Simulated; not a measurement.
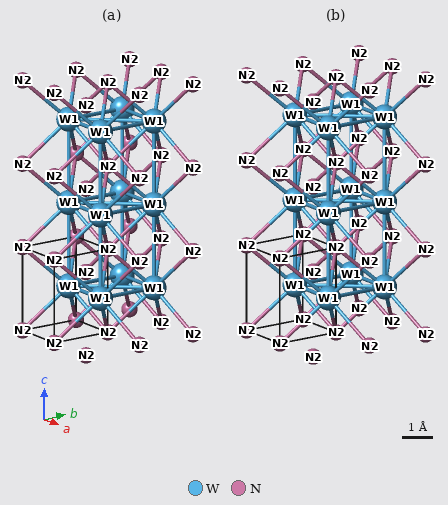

Left: a symmetric starting cell of WN. Right: the same structure after one change, at the same scale. A ball-and-stick model of the cell of the calculation, repeated 2 × 2 × 3 with one cell outlined, seen slightly off an axis.

Theory: DFT PBE, scalar-relativistic, plane waves, PAW. Set-up: plane-wave cutoff 420 eV; k-point mesh 18 × 18 × 14; occupations gaussian; smearing width 0.1 eV; no spin polarisation.

Question: What was changed?

Answer: The cell is strained by +2.0 % along c and +5.0 % across it (volume +12.6 %), the atoms keeping their fractional coordinates. No relaxation follows. The starting cell wasn't computed here and needn't be at equilibrium, so the pressure needn't be due to the change alone.

Question: And its effect?

Answer: The pressure is −30.1 GPa (not all of it need come from the change, since the unchanged cell can be under pressure at this level too). The principal stresses (compression positive) are −19.7 GPa along c and −35.3 GPa across it. All forces vanish by symmetry. Near-neighbour distances before and after: W–W 2.890 → 3.035 Å, N–W 2.188 → 2.271 Å, W–W 2.830 → 2.887 Å. The space group stays P-6m2 (No. 187).

Cost: the PBE single point behind this (2 atoms in its input) took 17 s (wall time) on one thread (processor not recorded). Command: `dft run input.yaml --threads 1 --pin off --max-ram 1331MiB --backend cpu --events-out ev --progress --plain --runs-dir out`. The program was a development build.
